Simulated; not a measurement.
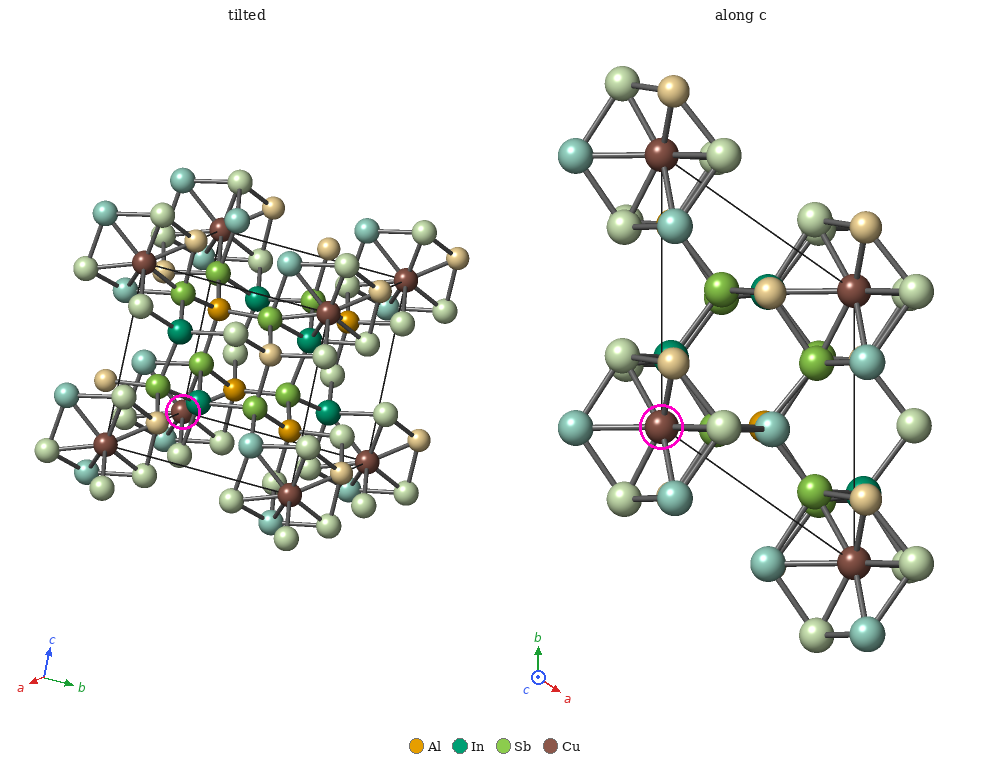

Crystal structure, ball-and-stick style, seen slightly off an axis and along the c axis. The frame is the simulation cell; atoms at its boundary are shown with their periodic copies. Periodic images bonded to atoms of the box are shown as well, in fainter colours.

Bond cut-offs: Al–Cu up to 3.07 Å, Al–Sb up to 3.37 Å, Cu–In up to 3.22 Å, Cu–Sb up to 3.46 Å, In–Sb up to 3.53 Å (cut-off distances).

The composition is Al4In4CuSb8.

### Describe the bonded network.

The bonds build a three-dimensional framework.

### Which atom does the ring mark, and what are its neighbours?

It is the only copper atom in the cell, bonded to four Sb, two In and one Al.

Origin of the cell: a structure listed in the Materials Project, repeated into a supercell with a point defect put in. Later steps of the study changed the cell or its atoms. It was run through an electronic-structure code as a DFT input.

Run time: a run of the PBEsol path search behind this (17 atoms in its input) took 11 min of wall time on 4 threads of Arm Neoverse V2, with a peak memory of 4.5 GiB. The host was shared, so the time is rough. The program was a development build.
